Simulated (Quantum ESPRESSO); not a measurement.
MnRh: relaxation of cell and atoms (part 3 of 3)

Continued. System: MnRh (Pm-3m, 2 atoms in the cell). Method: Kohn-Sham DFT of a periodic cell, PBEsol, GBRV 1.5 PBEsol, spin-polarised (Quantum ESPRESSO 7.5); cutoff 707.5 eV, 9×9×9 k-mesh, fermi-dirac of 0.05 eV, collinear spins. The structure derives from an entry of the Crystallography Open Database.

### Log, continued
```
   -56.0345 -25.5776 -25.4822 -25.2763 -24.9501 -24.9317 -24.8680  15.8533
    16.2721  17.7803  18.0386  18.5724  19.3725  21.4692  21.6648  22.7812
    22.9548  23.3406  24.4865  33.2409  34.9085  37.9319  38.7204  39.5215
    41.0664

          k = 0.0000 0.3487 0.3487 (  1057 PWs)   bands (ev):

   -56.0335 -25.6276 -25.5195 -25.2842 -24.9386 -24.9265 -24.8100  15.4618
    16.1748  17.8269  18.2971  18.5092  19.2121  21.6078  22.2138  22.5581
    22.8858  23.9452  25.8747  30.7689  34.6619  37.7893  38.2311  38.4754
    43.2148

          k = 0.0000 0.3487 0.4649 (  1056 PWs)   bands (ev):

   -56.0318 -25.6441 -25.5967 -25.2683 -24.9493 -24.8682 -24.8257  15.4961
    16.0230  17.6970  17.9226  19.0697  20.3014  21.6556  22.2674  22.8051
    23.4400  23.8368  24.4039  31.4392  32.9481  37.4584  38.0615  39.2748
    41.5657

          k = 0.0000 0.4649 0.4649 (  1051 PWs)   bands (ev):

   -56.0301 -25.6802 -25.6665 -25.2630 -24.9488 -24.8259 -24.8109  15.1925
    15.9415  17.5085  17.5650  20.4643  21.1962  21.9150  22.3220  22.5944
    23.7924  23.8905  24.0382  30.7061  31.6458  37.1206  37.1298  39.5372
    42.1676

          k = 0.1162 0.1162 0.1162 (  1054 PWs)   bands (ev):

   -56.0421 -25.4585 -25.4585 -25.3630 -24.9229 -24.8216 -24.8216  13.4216
    16.0719  16.0719  18.7572  18.7572  19.3298  22.2729  22.2953  22.2953
    23.3416  23.3416  30.7383  30.7383  31.3422  39.7684  39.7684  41.8558
    41.8558

          k = 0.1162 0.1162 0.2324 (  1059 PWs)   bands (ev):

   -56.0400 -25.4992 -25.4144 -25.3369 -24.9792 -24.8609 -24.8271  14.1219
    16.3662  16.5440  18.5330  18.5364  19.2973  21.9238  21.9366  22.5183
    22.6193  23.4151  28.5197  32.3018  32.3940  38.9957  40.4283  41.4265
    41.6097

          k = 0.1162 0.1162 0.3487 (  1053 PWs)   bands (ev):

   -56.0375 -25.5233 -25.3547 -25.3507 -24.9977 -24.9152 -24.8571  15.0673
    16.7791  16.9483  18.2565  18.5414  19.1662  21.4694  21.9844  22.0001
    22.7221  23.2250  26.2088  33.9548  34.1681  38.1713  39.3480  41.1306
    41.5655

          k = 0.1162 0.1162 0.4649 (  1060 PWs)   bands (ev):

   -56.0360 -25.5285 -25.3846 -25.3058 -24.9722 -24.9605 -24.8995  15.9274
    16.8043  17.1485  18.0227  18.9363  19.1406  21.1089  21.6433  22.0993
    22.8360  23.2017  24.5078  35.5952  35.7463  37.4292  37.4800  41.5794
    41.7281

          k = 0.1162 0.2324 0.2324 (  1058 PWs)   bands (ev):

   -56.0378 -25.5286 -25.4089 -25.3500 -24.9899 -24.8834 -24.8248  14.7297
    16.5935  17.0044  18.2409  18.3028  18.9256  22.0582  22.1051  22.3518
    22.4409  23.4562  28.8466  30.7655  33.2490  38.3715  39.9042  41.0831
    42.6552

          k = 0.1162 0.2324 0.3487 (  1053 PWs)   bands (ev):

   -56.0352 -25.5636 -25.4291 -25.3456 -24.9625 -24.9252 -24.8361  15.4548
    16.6693  17.4787  17.9812  18.3735  18.7422  21.8525  21.9406  22.5079
    22.7330  23.4188  26.8883  31.7673  34.5293  36.8344  38.7306  40.9126
    42.6896

          k = 0.1162 0.2324 0.4649 (  1058 PWs)   bands (ev):

   -56.0336 -25.5765 -25.4830 -25.3072 -24.9654 -24.9150 -24.8645  16.0266
    16.4787  17.6529  17.7895  18.3252  19.4770  21.6540  21.7687  22.3737
    23.2443  23.6093  24.9711  33.2944  34.9034  36.0567  37.4450  40.8914
    42.0878

          k = 0.1162 0.3487 0.3487 (  1053 PWs)   bands (ev):

   -56.0326 -25.6076 -25.5202 -25.3186 -24.9499 -24.9088 -24.8283  15.6577
    16.4289  17.6702  17.9906  18.5372  19.0329  21.7559  22.3150  22.4965
    23.3447  23.5586  26.6439  30.7543  34.6470  35.4680  38.1110  40.3619
    41.4595

          k = 0.1162 0.3487 0.4649 (  1056 PWs)   bands (ev):

   -56.0309 -25.6281 -25.5852 -25.2951 -24.9635 -24.8689 -24.8391  15.6285
    16.3347  17.5207  17.7448  18.9846  20.1351  21.7113  22.3270  22.4536
    23.4979  24.1443  25.2903  31.4464  32.9584  36.1902  37.2522  39.7104
    41.2464

          k = 0.1162 0.4649 0.4649 (  1050 PWs)   bands (ev):

   -56.0292 -25.6589 -25.6479 -25.2856 -24.9607 -24.8405 -24.8306  15.3354
    16.2555  17.3844  17.4265  20.3505  20.8387  21.8190  21.9801  22.6858
    23.5100  24.6518  25.0980  30.6761  31.5919  36.5185  36.8732  38.6921
    41.0398

          k = 0.2324 0.2324 0.2324 (  1054 PWs)   bands (ev):

   -56.0355 -25.4791 -25.4791 -25.3962 -24.9586 -24.8697 -24.8697  15.3217
    17.1301  17.1301  17.9911  17.9911  18.3476  22.3164  22.3164  22.6546
    22.8236  22.8236  30.2631  30.2631  31.5859  38.5099  38.5099  41.3366
    42.9653

          k = 0.2324 0.2324 0.3487 (  1051 PWs)   bands (ev):

   -56.0330 -25.5421 -25.4584 -25.4117 -24.9318 -24.9216 -24.8621  15.9153
    17.2368  17.2846  17.7721  17.8674  18.5952  22.0708  22.3735  22.3903
    23.1382  23.4345  27.9434  31.9378  32.2160  36.8929  37.1595  40.3004
    43.3976

          k = 0.2324 0.2324 0.4649 (  1051 PWs)   bands (ev):

   -56.0313 -25.5787 -25.4999 -25.3558 -24.9843 -24.8934 -24.8645  16.1555
    17.1521  17.2337  17.7182  17.8286  19.6139  21.8548  22.0457  22.2144
    23.3135  24.4437  25.9065  33.4120  33.6014  35.1017  35.3129  40.3591
    42.6928

          k = 0.2324 0.3487 0.3487 (  1049 PWs)   bands (ev):

   -56.0303 -25.5522 -25.5241 -25.3974 -24.9567 -24.8918 -24.8795  16.0695
    17.1502  17.3222  17.4715  18.5672  18.7008  21.9660  22.2635  22.6603
    23.1944  24.3350  28.1455  30.7078  32.8257  34.9807  37.0072  38.3371
    42.0537

          k = 0.2324 0.3487 0.4649 (  1048 PWs)   bands (ev):

   -56.0286 -25.5888 -25.5532 -25.3584 -24.9914 -24.8844 -24.8736  15.9382
    17.0945  17.2321  17.3598  18.7590  19.8645  21.8054  21.9839  22.6919
    23.3744  25.3400  26.6804  31.5249  33.0708  33.9903  35.5820  38.3901
    40.5256

          k = 0.2324 0.4649 0.4649 (  1044 PWs)   bands (ev):

   -56.0269 -25.5996 -25.5970 -25.3422 -24.9899 -24.8859 -24.8826  15.7075
    17.0779  17.0864  17.1380  20.0312  20.1979  21.6164  21.7992  22.9347
    23.4632  26.1300  26.7462  30.6290  31.5126  34.8866  36.0057  36.8063
    38.7405

          k = 0.3487 0.3487 0.3487 (  1045 PWs)   bands (ev):

   -56.0277 -25.5338 -25.4761 -25.4761 -24.9507 -24.9507 -24.8912  16.2973
    16.9722  16.9722  18.4358  18.5658  18.5658  21.9868  21.9868  23.0877
    23.0877  25.4328  29.8797  29.8797  31.5027  35.3952  35.3952  35.7074
    40.5167

          k = 0.3487 0.3487 0.4649 (  1045 PWs)   bands (ev):

   -56.0260 -25.5506 -25.5156 -25.4123 -25.0114 -24.9325 -24.9062  16.1828
    16.7608  16.9697  18.4674  18.5518  19.7227  21.7091  21.8391  23.0630
    23.3783  26.5778  28.0368  31.6952  32.0226  33.4876  33.5954  36.4369
    38.4949

          k = 0.3487 0.4649 0.4649 (  1045 PWs)   bands (ev):

   -56.0243 -25.5300 -25.5180 -25.4059 -25.0197 -24.9630 -24.9432  16.1462
    16.7286  16.7441  18.3710  19.6820  19.7327  21.4815  21.7137  23.2507
    23.4719  27.7193  28.6155  30.6750  31.6284  32.9706  34.5413  34.5540
    36.4199

          k = 0.4649 0.4649 0.4649 (  1064 PWs)   bands (ev):

   -56.0226 -25.4760 -25.4490 -25.4490 -25.0291 -25.0291 -25.0011  16.4115
    16.5353  16.5353  19.4768  19.4768  19.5293  21.4471  21.4471  23.4835
    23.4835  29.1824  30.5279  30.5279  31.3286  32.7482  32.7700  32.7700
    34.3822

     the Fermi energy is    21.0095 ev

!    total energy              =    -382.24546125 Ry
     estimated scf accuracy    <          3.7E-14 Ry
     smearing contrib. (-TS)   =      -0.00094281 Ry
     internal energy E=F+TS    =    -382.24451844 Ry

     The total energy is F=E-TS. E is the sum of the following terms:
     one-electron contribution =    -102.90183005 Ry
     hartree contribution      =      74.78594479 Ry
     xc contribution           =     -56.34907102 Ry
     ewald contribution        =    -297.77956216 Ry

     total magnetization       =     3.93 Bohr mag/cell
     absolute magnetization    =     3.96 Bohr mag/cell

     convergence has been achieved in  16 iterations

     negative rho (up, down):  2.643E-02 2.870E-02

     Forces acting on atoms (cartesian axes, Ry/au):

     atom    1 type  1   force =     0.00000000    0.00000000    0.00000000
     atom    2 type  2   force =     0.00000000    0.00000000    0.00000000

     Total force =     0.000000     Total SCF correction =     0.000000

     Computing stress (Cartesian axis) and pressure

     negative rho (up, down):  2.643E-02 2.870E-02
          total   stress  (Ry/bohr**3)                   (kbar)     P=      198.95
   0.00135244   0.00000000   0.00000000          198.95        0.00        0.00
   0.00000000   0.00135244   0.00000000            0.00      198.95        0.00
   0.00000000   0.00000000   0.00135244            0.00        0.00      198.95

=------------------------------------------------------------------------------=
   JOB DONE.
=------------------------------------------------------------------------------=
```

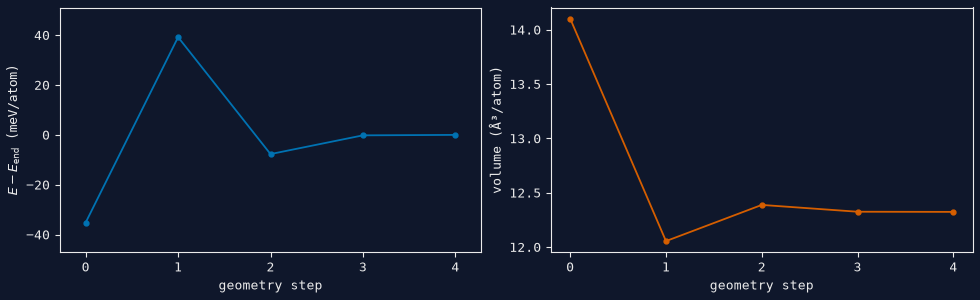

Fig. 1: Progress of the relaxation, step by step (steps are counted from 0).

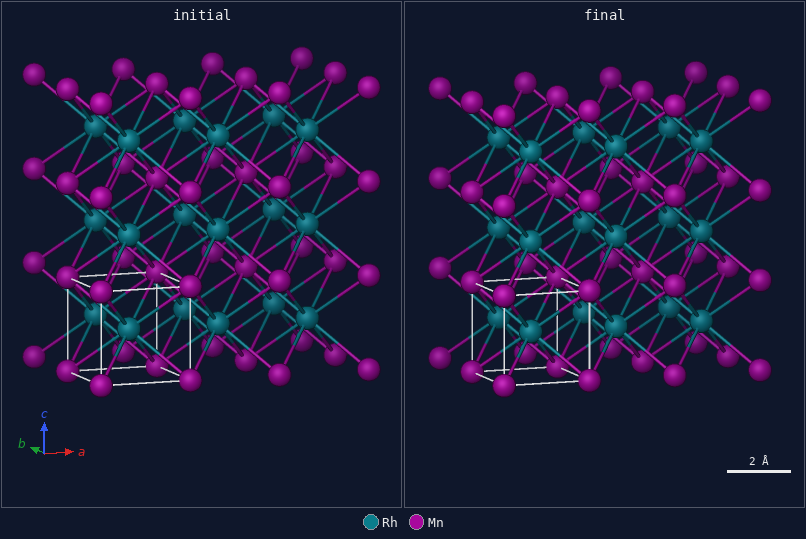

Fig. 2: Before (left) and after (right) the relaxation, at one scale (ball-and-stick view of the cell of the calculation, repeated 3 × 2 × 3, seen slightly off an axis). The atoms keep their places relative to the cell (all moves are under 0.005 Å). Cell: a = b = c 3.044 → 2.910 Å (−4.4 %). Volume −12.6 %. Among the contacts that change: Rh1–Mn2 2.636 → 2.520 Å. The space group stays Pm-3m (No. 221). After 4 geometry steps the energy has risen by 35.2 meV per atom. All forces vanish by symmetry, so only the cell relaxes. (Atoms are counted from 1 in the order of the input.)

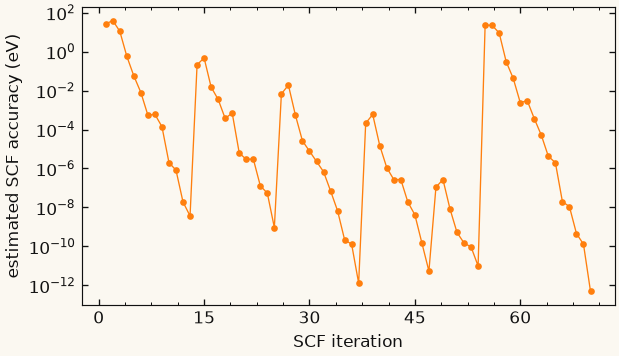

Fig. 3: Convergence of the self-consistent field: estimated SCF accuracy against the iteration. The field takes 70 iterations in all.

This output came from the following input.

### Input
```
&CONTROL
  calculation = 'vc-relax'
  prefix = 'pwscf'
  outdir = './tmp'
  pseudo_dir = './pseudo'
  tprnfor = .true.
  tstress = .true.
  disk_io = 'low'
  nstep = 40
  forc_conv_thr = 0.0004
  etot_conv_thr = 1d-05
/
&SYSTEM
  ibrav = 0
  nat = 2
  ntyp = 2
  ecutwfc = 52
  ecutrho = 414
  nbnd = 25
  occupations = 'smearing'
  smearing = 'fd'
  degauss = 0.00367493
  nspin = 2
  starting_magnetization(1) = 0.04
  starting_magnetization(2) = 0.2667
/
&ELECTRONS
  conv_thr = 4d-10
  electron_maxstep = 120
  mixing_beta = 0.3
/
&IONS
  ion_dynamics = 'bfgs'
/
&CELL
  cell_dynamics = 'bfgs'
  press = 200
  press_conv_thr = 0.3
/
ATOMIC_SPECIES
Rh   102.9055 rh_pbesol_v1.4.uspp.F.UPF
Mn    54.9380 mn_pbesol_v1.5.uspp.F.UPF
CELL_PARAMETERS bohr
   5.7523263234    0.0000000000    0.0000000000
   0.0000000000    5.7523263234    0.0000000000
   0.0000000000    0.0000000000    5.7523263234
ATOMIC_POSITIONS bohr
Rh     2.8761631617    2.8761631617    2.8761631617
Mn     0.0000000000    0.0000000000    0.0000000000
K_POINTS automatic
9 9 9 0 0 0
```

Launched with:
```bash
OMP_NUM_THREADS=1 mpirun -n 2 pw.x -nk 2 -in pw.in > pw.out
```

### Summary

- outcome: converged
- space group (tolerance 0.01 Å): Pm-3m (221)
- electrons treated: 30
- free energy: −5200.7144 eV
- Fermi energy: 21.009 eV
- gap on the k-point mesh: none (metallic)
- net moment of the cell: 3.93 μB
- integrated absolute moment: 3.96 μB
- pressure: 19.90 GPa
- final volume: 24.65 Å³
- largest force (length of the vector) at the end: under 0.001 eV/Å
- final cell: a = 2.910 Å, b = 2.910 Å, c = 2.910 Å, α = 90.00°, β = 90.00°, γ = 90.00°
- hardware: 2 threads of Arm Neoverse V1, 24 GiB of memory available, shared host
- wall time: 2.3 min (CPU time 4.5 min)
- peak memory: 0.32 GiB

### Remarks

Notes on the run: negative rho. The cell is under a pressure of 19.9 GPa at this level, so it is not at its volume of zero pressure.
